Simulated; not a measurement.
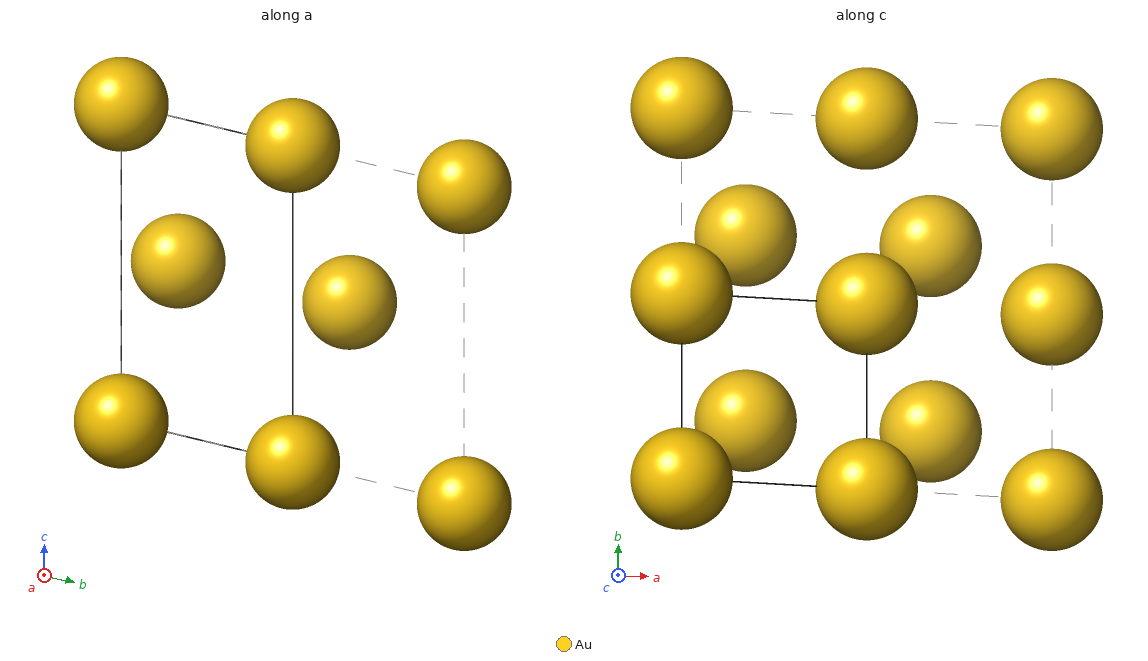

View along the a axis and along the c axis, drawn as a spheres-only model. One unit cell is drawn solid; the view covers 2×2×1 cells.

Au, a = 2.82 Å, b = 2.82 Å, c = 5.19 Å, α = 103.14°, β = 102.66°, γ = 90.26°.

All computed values are from DFT r2SCAN, scalar-relativistic, plane waves, PAW. Settings: wavefunction cutoff 500 eV, a 16×16×8 sampling of the Brillouin zone, Gaussian smearing of 0.1 eV, no spin polarisation.

> What is the electronic character?

No gap: in this calculation bands cross the Fermi level.

> Give the pressure and its sign.

The computed pressure is -4.1 GPa (stretched: it would shrink). The stress isn't hydrostatic: its largest component is 4.9 GPa in size.

Origin of the cell: a structure listed in the Materials Project. Earlier steps of the study may have refined or changed the cell and positions. It was the input of a calculation with the program.

At this level of theory the cell isn't at rest (stretched, at -4 GPa), so its distances can differ from those at equilibrium, the more so the softer the solid.

Run time: the r2SCAN single point behind this (2 atoms in its input) took 52 s (wall time) on one thread of Intel Xeon 6975P-C (Granite Rapids), with a peak memory of 1.1 GiB. Launch command: `dft run input.yaml --threads 1 --pin off --max-ram 2560MiB --backend cpu --events-out ev --progress --plain --runs-dir out`. The host was shared, and the program was a development build.
